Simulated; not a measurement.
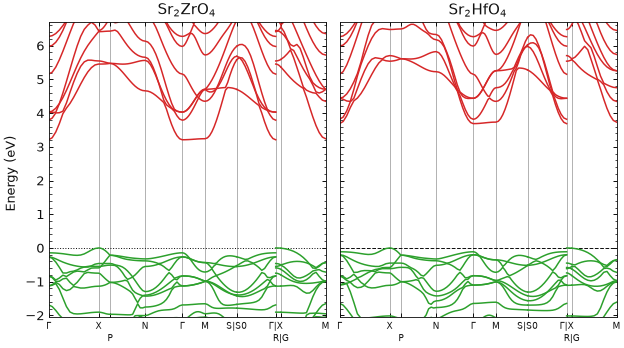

Band structures of two compounds with space group I4/mmm and 7 atoms in the cell that differ in one element, each in its own cell. Zero is the valence-band top, or the Fermi level for a metal. Level of theory: DFT PBE, scalar-relativistic, plane waves, PAW, no spin polarisation.

What does putting Hf in place of Zr do to the gap?

Gaps along the path: Sr₂ZrO₄ 3.21 eV (indirect), at 15.8 Å³ per atom; Sr₂HfO₄ 3.69 eV (indirect), at 15.6 Å³ per atom. Going from Zr to the heavier Hf widens the gap by 0.48 eV.

Spin-orbit coupling is left out, which matters for Hf.

Time and hardware: of two timed runs behind this (PBE single point), the shorter took 2.4 min of wall time and the longer 2.6 min, on one thread of Arm Neoverse V1. Shared hosts; development build.
